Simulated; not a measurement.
**A series of single points on BN**

System: BN (8 atoms in the cell).
Method: DFT r2SCAN, scalar-relativistic, plane waves, PAW, no spin polarisation.

The 8 runs differ only in the geometry, by a shift of atoms along one path in a fixed cell. The shift s is measured from run 5: N5 moves along the Cartesian direction (0.00, 1.00, 0.00). The structure derives from a Materials Project entry.

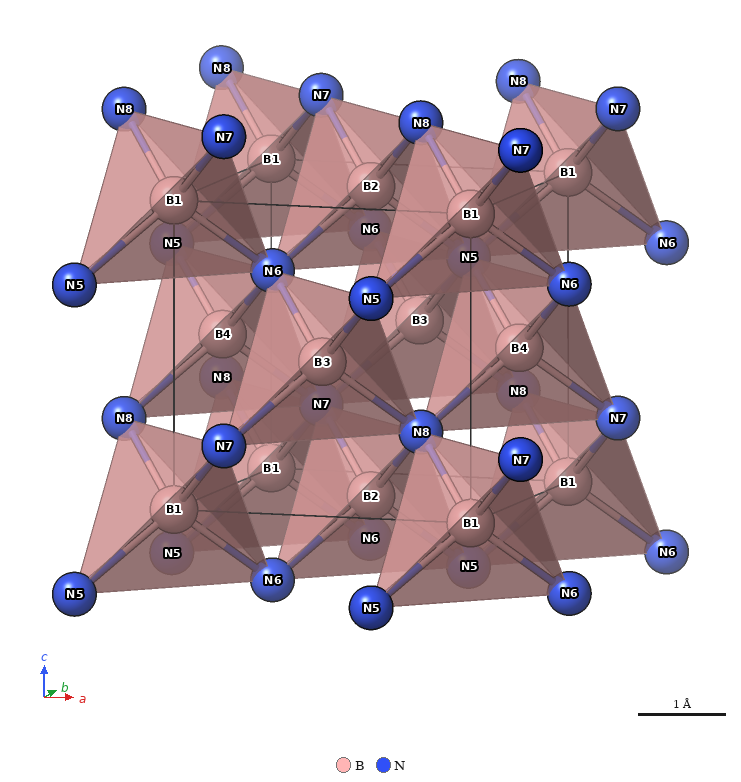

Figure 1. The structure of run 5 (polyhedral view of the cell of the calculation, seen slightly off an axis; polyhedra are completed across the faces of the cell; atoms are numbered from 1 in the order of the input). An atom can appear more than once, as a periodic image.

### Input of run 5
```yaml
crystal:
  lattice:
    - [3.6096275117, 0.0, 0.0]
    - [0.0, -3.6096275117, 0.0]
    - [0.0, 0.0, -3.6096275117]
  atoms:
    - { symbol: B, position: [0.0, 0.0, 0.0] }
    - { symbol: B, position: [0.5, 0.5, 0.0] }
    - { symbol: B, position: [0.5, 0.0, 0.5] }
    - { symbol: B, position: [0.0, 0.5, 0.5] }
    - { symbol: "N", position: [0.75, 0.7396111164, 0.75] }
    - { symbol: "N", position: [0.25, 0.25, 0.75] }
    - { symbol: "N", position: [0.25, 0.75, 0.25] }
    - { symbol: "N", position: [0.75, 0.25, 0.25] }
basis:
  ecutwfc: 500
kpoints:
  mp_grid: { grid: [6, 6, 6] }
hamiltonian:
  xc: r2scan
scf:
  occupations: { method: gaussian, width: 0.05 }
output:
  forces: true
  stress: true
  eigenvalues: true
```

Command:
```bash
dft run input.yaml --threads 1 --pin off --max-ram 2560MiB --backend cpu --events-out ev --progress --plain --runs-dir out
```

Lattice vectors (Å) and fractional positions of run 5:
```
   3.609628    0.000000    0.000000
   0.000000   -3.609628    0.000000
   0.000000    0.000000   -3.609628
B   0.000000  0.000000  0.000000
B   0.500000  0.500000  0.000000
B   0.500000  0.000000  0.500000
B   0.000000  0.500000  0.500000
N   0.750000  0.739611  0.750000
N   0.250000  0.250000  0.750000
N   0.250000  0.750000  0.250000
N   0.750000  0.250000  0.250000
```

Run 4 differs from it as follows:
```diff
-    - { symbol: "N", position: [0.75, 0.7396111164, 0.75] }
+    - { symbol: "N", position: [0.75, 0.7430740776, 0.75] }
```

### Results, with one run withheld

```tsv
run	shift s of N5 (Å)	free energy per atom, from the lowest run given (meV)	pressure (GPa)	gap on the mesh (eV)	force along the path (eV/Å)
1	−0.1375	22.54	0.98	4.74	3.650
2	−0.0875	5.38	0.27	4.88	1.836
3	−0.0250	0.00	0.05	4.97	−0.460
4	−0.0125	?	?	?	?
5	0.0000	2.87	0.17	4.91	−1.378
6	0.0250	8.61	0.41	4.84	−2.292
7	0.0375	12.54	0.57	4.81	−2.747
8	0.0500	17.19	0.76	4.77	−3.199
```

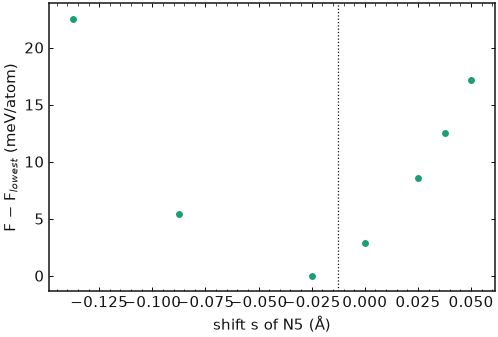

Figure 2. Free energy per atom of the runs given; the dotted line marks run 4.

Fit the runs given and predict run 4.

A cubic polynomial in the coordinate, fitted to the 7 runs given, misses them by at most 0.01 meV per atom. With x = s + 0.0196, it reads F = 0.38381 + 81.994 x + 2291.3 x² + 15.552 x³ (meV per atom). At run 4 it gives 1.08 meV per atom, and the run itself gives 1.08. The slope of the fit gives a force −dF/ds of −0.916 eV/Å along the path (summed over the atoms that move), and the printed forces give −0.919 eV/Å. The fit has its minimum at s = −0.0375 Å. The gap on the mesh lies between 4.74 eV (run 1) and 4.97 eV (run 3); run 4 has 4.94 eV. These are gaps of this functional on this mesh, which can miss the band edges; they aren't the measured gap.

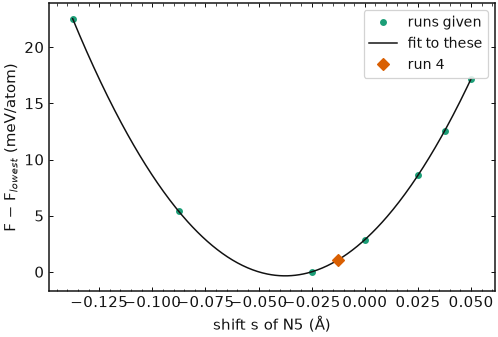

Figure 3. The fit and the withheld run.

### Output, shortened to warnings, some set-up lines, iterations and results (run 4)
```
Basis set: ecut = 500 eV, 1213 PW (Γ), exchange–correlation on 108×108×108 points (64 copies of the dense FFT grid, shifted against one another)
Symmetry: 4 space group operations
k-points: 52 of 216 (time reversal used)
Initial density: superposition of atomic densities (neutral atoms: chi_scale 0, normalization atom), corrected by the library's trained network
[...]
SCF iter   1: F=—  HF=-2175.644969 eV  |F-HF|=—  |Δ(HF+E_count)|=         —  Δρ=1.17e-2  dr2=4.84e-2  dr2_τ=1.32e0  ethr=1.77e-3  ⟨swp⟩=6.0  Hψ=6253  notcnv=0  defer=10
SCF iter   2: F=—  HF=-2176.015499 eV  |F-HF|=—  |Δ(HF+E_count)|=   3.71e-1  Δρ=7.83e-3  dr2=1.68e-2  dr2_τ=5.38e-4  ethr=1.51e-4  ⟨swp⟩=2.9  Hψ=2859  notcnv=0  defer=177
SCF iter   3: F=—  HF=-2176.015027 eV  |F-HF|=—  |Δ(HF+E_count)|=   4.72e-4  Δρ=1.52e-3  dr2=8.19e-4  dr2_τ=1.23e-4  ethr=5.26e-5  ⟨swp⟩=2.2  Hψ=1991  notcnv=0  defer=73
SCF iter   4: F=—  HF=-2176.014966 eV  |F-HF|=—  |Δ(HF+E_count)|=   6.10e-5  Δρ=4.55e-4  dr2=6.66e-5  dr2_τ=5.55e-6  ethr=2.56e-6  ⟨swp⟩=2.0  Hψ=1804  notcnv=0  defer=73
SCF iter   5: F=—  HF=-2176.014980 eV  |F-HF|=—  |Δ(HF+E_count)|=   1.39e-5  Δρ=1.03e-4  dr2=3.13e-6  dr2_τ=1.72e-7  ethr=2.08e-7  ⟨swp⟩=2.9  Hψ=1923  notcnv=0  defer=73
SCF iter   6: F=-2176.014981 eV  HF=-2176.014981 eV  |F-HF|=1.26e-8  |Δ(HF+E_count)|=   1.02e-6  Δρ=1.67e-5  dr2=8.83e-8  dr2_τ=3.34e-9  ethr=3.13e-10  ⟨swp⟩=7.2  Hψ=5638  …
SCF 1 converged in 6 iterations: F = -2176.014981 eV  dr2 = 8.83e-8
SCF converged after 6 iterations
Free energy (F): -2176.014981 eV
Harris-Foulkes:  -2176.014981 eV  (|F-HF|=1.26e-8)
Internal energy: -2176.014981 eV  (E = F + TS)
E sigma→0 (E₀):  -2176.014981 eV
Fermi energy:    13.610232 eV
--- Per-component energies (eV) ---
  E_band       = 89.321712
  E_kinetic    = 744.698711
  E_local      = -699.186534  (includes V_loc(G=0)·N_el)
  E_nonlocal   = 223.558657
  E_hartree    = 198.126524
  E_xc         = -369.470776
  E_vxc        = -511.370482  (∫ρ·V_xc dr)
  E_paw        = -837.931451  (= ΣΔE_a)
  E_vpaw       = -92.631249  (= ΣTr[D̂ρ^β])
  E_aug_tail   = 0.000070  (compensation charges beyond the density's cutoff)
  E_vtau       = 28.002841  (kinetic-family band-sum trace: ∫τ·v_τ [+ j·A + Jᵃ·Aᵃ] dr)
  E_ewald      = -1435.618156
  E_core_change = -0.192027  (= ΣΔE_core)
  E_smearing   = -0.000000  (= −TS)
  E_closure    = 0.000000  (closes the sum)
  Σ components = -2176.014981   (vs F -2176.014981, Δ=0.00e0)
--- Forces (eV/Å), atoms counted from 1 ---
  atom   1  B     -0.03631202     0.14754670     0.03631202
  atom   2  B     -0.04559605     0.15778273    -0.04559605
  atom   3  B      0.03631202     0.14754670    -0.03631202
  atom   4  B      0.04559605     0.15778273     0.04559605
  atom   5  N      0.00000000    -0.91907833     0.00000000
  atom   6  N     -0.00000000     0.18584445     0.00000000
  atom   7  N      0.00000000    -0.06326633     0.00000000
  atom   8  N      0.00000000     0.18584445     0.00000000
  max |Σ_I F_I| component: 3.10e-6 eV/Å
--- Stress (GPa, compression-positive) ---
        0.114438       0.000000       0.068962
        0.000000       0.058725      -0.000000
        0.068962       0.000000       0.114438
  P = ⅓ Tr σ = 0.0959 GPa (0.959 kbar)
```

Cost: 7 timed runs behind this (r2SCAN single point; inputs of 8 atoms) took 5.6 to 6 s of wall time each (median 5.8 s), on one thread of Intel Xeon 6975P-C (Granite Rapids). The hosts were shared, so the times are rough. The program was a development build.
